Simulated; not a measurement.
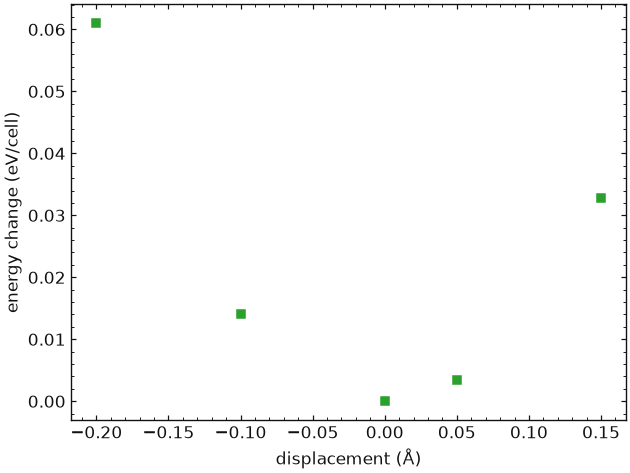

The plot gives the computed energy change against displacement for TiH, space group Fm-3m (No. 225).

Starting cell:
```
CELL_PARAMETERS angstrom
0.00000 2.08970 2.08970
2.08970 0.00000 2.08970
2.08970 2.08970 0.00000
ATOMIC_POSITIONS crystal
Ti 0.00000 0.00000 0.00000
H 0.50000 0.50000 0.50000
```

Method: all atoms of one element of a crystal moved along a line, all else fixed, by plane-wave density functional theory with PAW datasets, free energies less that of the undisturbed cell, pressure positive in compression; scalar-relativistic. Level: LDA, no spin polarisation.

wave cutoff 420 eV; k mesh 20×20×20; occupations Gaussian; smearing width 0.15 eV; k shift (0, 0, 0) (mesh steps); start as given; moved element Ti; direction (0, 0, −1) (Cartesian unit vector).

From this curve and the settings, what does the calculation give for the force along the direction (sum over moved atoms) and pressure at the same points?

The force along the direction (sum over moved atoms) falls from 0.67 eV/Å at displacement −0.20 Å to −0.46 eV/Å at 0.15 Å, and changes sign near 0.00 Å. The pressure goes from −6.417 GPa at displacement −0.20 Å to −7.085 GPa at 0.15 Å, not monotonically, with a low of −7.907 GPa at 0.00 Å.

```tsv
displacement (Å)	force along the direction (sum over moved atoms) (eV/Å)	pressure (GPa)
-0.20	0.67	-6.417
-0.10	0.29	-7.546
0.00	0.00	-7.907
0.05	-0.14	-7.818
0.15	-0.46	-7.085
```

Limits of the calculation: reference crystal is not relaxed.

Timing: 5 of the runs behind this (LDA single point; inputs of 2 atoms) took 3.7 to 14 s of wall time each (median 14 s), on one thread (processor not recorded). Launch command: `dft run input.yaml --threads 1 --pin off --max-ram 1228MiB --backend cpu --events-out ev --progress --plain --runs-dir out`. The program was a development build.
